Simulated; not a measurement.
# TiO2: what the electrons do

Space group P1; the calculation finds a residual pressure of about 4 GPa at this fixed cell. This isn't the usual form at ambient conditions. The cell comes from a database of computed structures, not from a measurement.

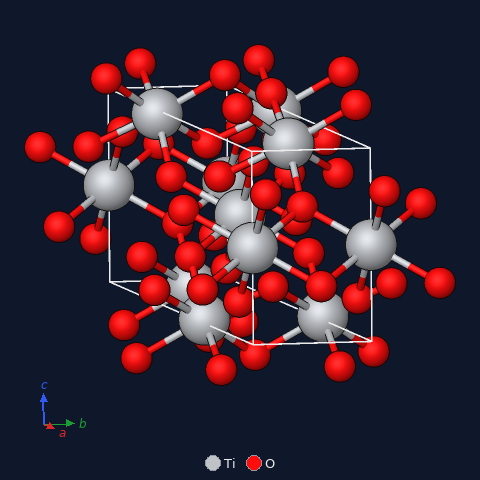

The conventional cell.

The calculation's input:

```
crystal:
  lattice:
    - [2.9682645463, 0.0, 0.0]
    - [0.0002080834, 4.7076067549, 0.0]
    - [1.4835696211, 0.242353462, 7.0834647979]
  atoms:
    - { symbol: Ti, position: [0.66170814, 0.52047436, 0.68449636] }
    - { symbol: Ti, position: [0.34464021, 0.48025965, 0.31695987] }
    - { symbol: Ti, position: [0.00337187, 0.00038881, 0.00070319] }
    - { symbol: O, position: [0.56802567, 0.81530006, 0.87282718] }
    - { symbol: O, position: [0.22940715, 0.70300728, 0.54951473] }
    - { symbol: O, position: [0.90649721, 0.69183699, 0.19517157] }
    - { symbol: O, position: [0.10123624, 0.30895342, 0.80624322] }
    - { symbol: O, position: [0.77792634, 0.29772875, 0.45187807] }
    - { symbol: O, position: [0.44003816, 0.18543769, 0.1285388] }
basis:
  ecutwfc: 500
  fft_grid_basis: typed
kpoints:
  mp_grid: { grid: [10, 6, 10] }
hamiltonian:
  xc: pbe
scf:
  occupations: { method: gaussian, width: 0.05 }
output:
  forces: true
  stress: true
  eigenvalues: true
  bader: true
  write_density: true
  volumetric_format: npy
  elf: true
```

Launched as:

```sh
dft run input.yaml --threads 2 --pin off --max-ram 4096MiB --backend cpu --events-out ev --progress --plain --runs-dir out
```

The picture shows the conventional cell (a = 14.18 Å, b = 2.97 Å, c = 4.71 Å, α = 90.00°, β = 91.96°, γ = 90.00°).

Method: DFT PBE, scalar-relativistic, plane waves, PAW.

Core electrons are frozen (PAW), so the maps are meaningful between the atoms, not at the nuclei.

### 1. Bonding charge

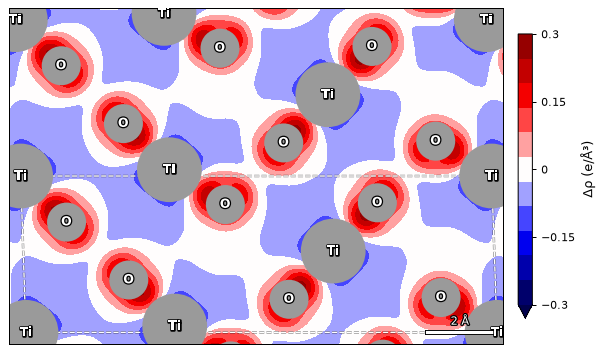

Bonding charge density, ρ(crystal) − Σ ρ(neutral atoms): a map on the (010) plane of the conventional cell, with grey discs over the atomic cores. Cores are masked to 1.0 Å (Ti) and 0.6 Å (O).

> Where does charge go when the atoms form this crystal?

O–Ti (1.95 Å): Δρ is +0.12 e/Å³ at the midpoint (inside or at the edge of a masked core, so read it with care).
- Ti–Ti (2.97 Å): Δρ is about zero at the midpoint (this contact isn't in the plane drawn).
- Over the whole cell, outside the masked cores, the largest gain lies at the edge of the masked core of O, and the largest loss lies at the edge of the masked core of Ti.
- In all about 0.29 e an atom is rearranged against the free atoms.
- Bader charges: Ti +2.27 and O −1.13 e.

### 2. States by energy

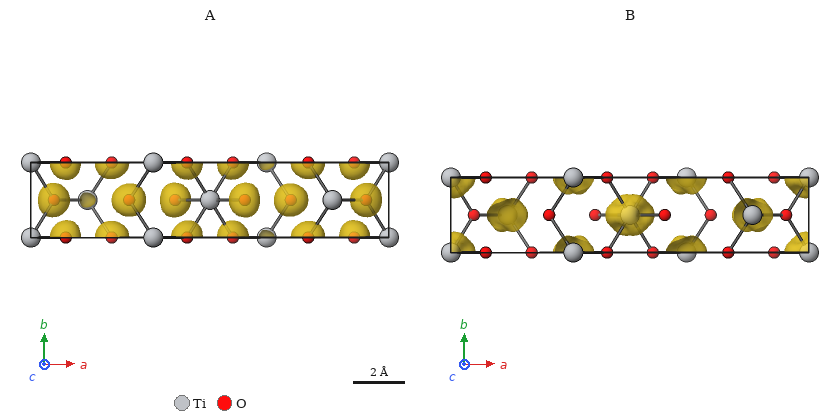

TiO2: densities of the states in two energy windows, as isosurfaces (each at a level of its own) in the conventional cell.

> The windows, about the valence-band maximum, are −3.5 to −1.8 eV and +2.2 to +2.9 eV. Which panel shows which?

Panel A: −3.5 to −1.8 eV, the middle third of the upper valence band, mainly O 2p (80 %) and Ti 3d (15 %).
Panel B: +2.2 to +2.9 eV, the bottom of the conduction band, mainly Ti 3d (90 %) and O 2p (10 %).
The characters are Löwdin shares on a minimal set of atomic orbitals.

### 3. Doping

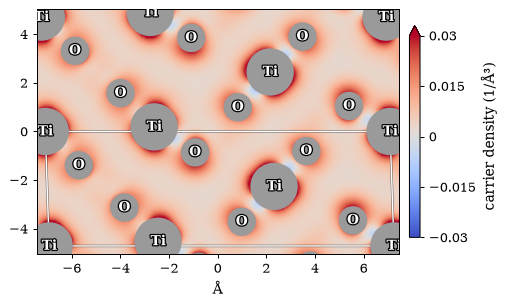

Where the extra electron sits when 1 electron is added to the 9-atom cell of the calculation (uniform compensating background, atoms fixed); the change of density for each carrier, counted positive where the carrier is: a map on the (010) plane of the conventional cell, with grey discs over the atomic cores. Cores are masked to 1.0 Å (Ti) and 0.6 Å (O).

> Describe the change of density.

Summed over atomic cells sized by the Bader volumes, the added electron divides as O about 65 % and Ti about 35 %; the most favoured element is Ti, which fills 20 % of the volume.
- Over the whole cell, outside the cores, it is densest at the edge of the masked core of Ti.
- The counter-flow of charge adds up to under 0.1 e for each carrier.
- These are shares of the net change, screening included; the states that take the carrier can be more concentrated.
- This is very heavy doping, far beyond the dilute limit.

### 4. Change of volume

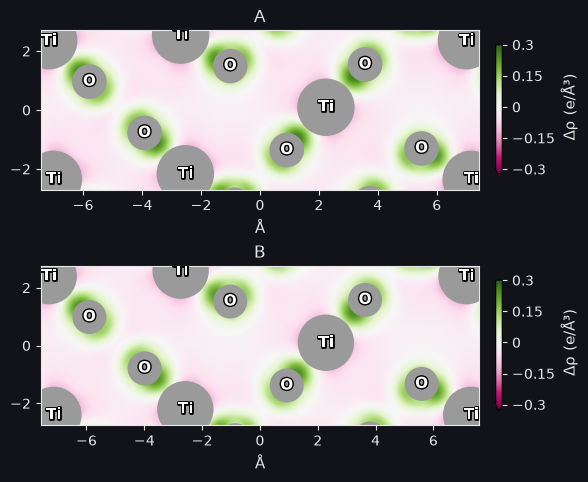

TiO2: deformation density on the (010) plane of the conventional cell at two volumes, with the same fractional coordinates and one colour scale. Grey discs cover the cores. Panel B has 106 % of the volume of panel A.

> How do bonds, bonding charge and pressure respond to this change of volume?

The pressure is 3.7 GPa in A and −8.1 GPa in B.
- Bader charges in A: Ti +2.27 and O −1.13 e; in B: Ti +2.26 and O −1.13 e.
- The rearranged charge is 0.29 e an atom in A and 0.29 e in B.
- The scaled cell isn't relaxed: forces reach 0.7 eV/Å.

### 5. Moving an atom

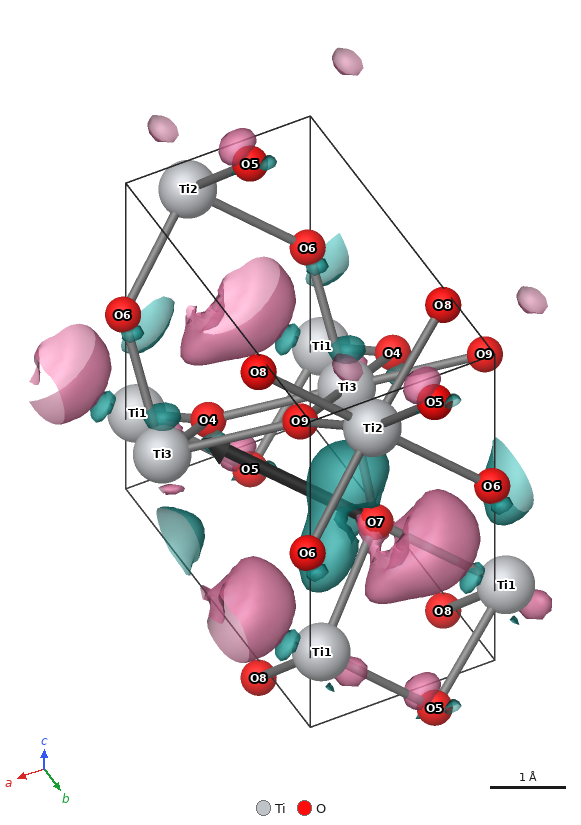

*O7 was moved by 0.15 Å roughly along [1 −1 0] in the axes of the cell drawn (arrow, not to scale). Change of the density less the rigid motion of the neutral atom's own density: teal surfaces at +0.02 and pink ones at −0.02 e/Å³, in the cell of the calculation (origin moved) seen along [111].*

> Describe the electronic response.

About 0.16 e is rearranged in the cell. Outside the cores the largest gain, 0.09 e/Å³, lies 0.8 Å from an oxygen nucleus and 1.1 Å from a titanium one, and the largest loss, 0.09 e/Å³, lies 0.8 Å from an oxygen nucleus and 1.3 Å from a titanium one.

> How much does the computed force on the atom change?

The force on it changes by 1.67 eV/Å along the move, against it: a stiffness of about 11 eV/Å² for this sublattice shift.

### 6. Putting it together

Charge passes from Ti (Pauling electronegativity 1.54) to O (3.44), the direction that the scale predicts; the Bader charges fall short of whole formal charges, as they usually do. The electron favours Ti (35 % of it on 20 % of the volume), in line with the bottom of the conduction band, which is mainly Ti 3d. A carrier enters the states at the band edge, and screening then spreads part of it over the cell. The two pressures give a mean stiffness −ΔP/Δln V of about 202 GPa over this range, with the atoms held at their fractional positions.

Run times: 82 s (base cell), 36 s (state densities), 76 s (electron), 83 s (scaled cell) and 75 s (moved atom), on 2 threads of Intel(R) Xeon(R) 6975P-C (Granite Rapids) (shared host).
